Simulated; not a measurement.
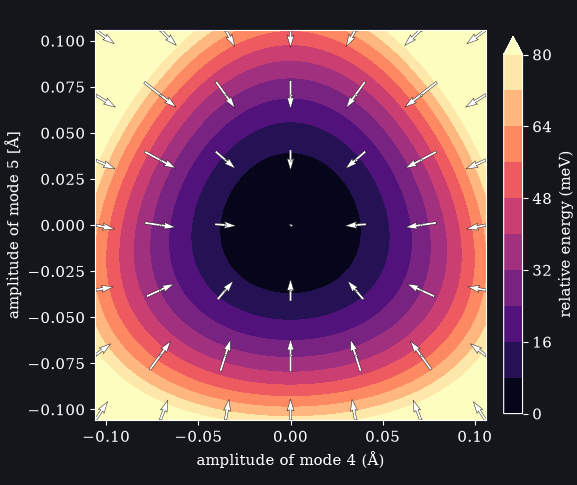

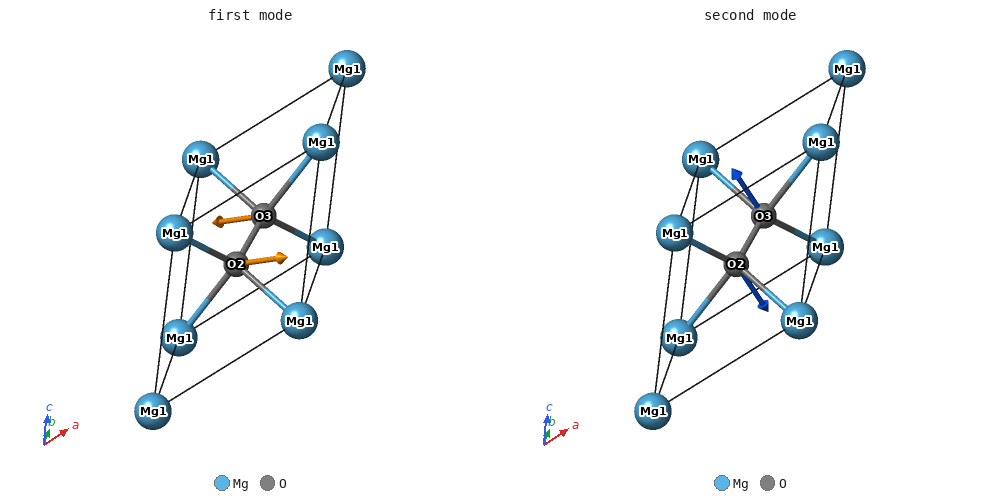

Energy landscape of MgO₂ (R-3m, No. 166; 3 atoms in the cell). The energy is mapped over two normal modes frozen in (zone-centre modes of the 3-atom cell of this scan). Coordinates scanned: (1) amplitude of mode 4 (303 cm⁻¹), largest displacement; (2) amplitude of mode 5 (303 cm⁻¹), largest displacement. Nothing is relaxed (the cell and all other modes fixed). The scan uses a 7 × 7 grid; 28 points were computed and 21 follow by symmetry. Points are written as (first, second). Energies: meV per cell, counted from the lowest grid point. All numbers below come from an electronic-structure code, DFT PBEsol, scalar-relativistic, plane waves, PAW. Settings: cutoff 520 eV, k-mesh 12×12×12, gaussian smearing 0.05 eV, no spin polarisation.

In the figure: filled contours, dots at the grid points, arrows along the force (downhill), their lengths compressed, one colour for all values above the top of the scale. Between grid points the surface is interpolated. The second picture is the structure at the lowest point

Describe this landscape.

The lowest grid point is at (0.000 Å, 0.000 Å). It is the only kind of minimum in the scanned range. The highest grid point, (−0.106 Å, 0.106 Å), lies 159 meV above the lowest. The gap on the k-mesh is 2.5 eV at the lowest point and runs from 2.0 to 2.5 eV over the map.

Each point was launched as `dft run input.yaml --threads 1 --pin off --max-ram 2048MiB --backend cpu --events-out ev --progress --plain --runs-dir out`. The whole map (28 points run) took 25 min on 1 thread of Arm Neoverse N1, on a shared host.

PAW datasets: the set soft_1.
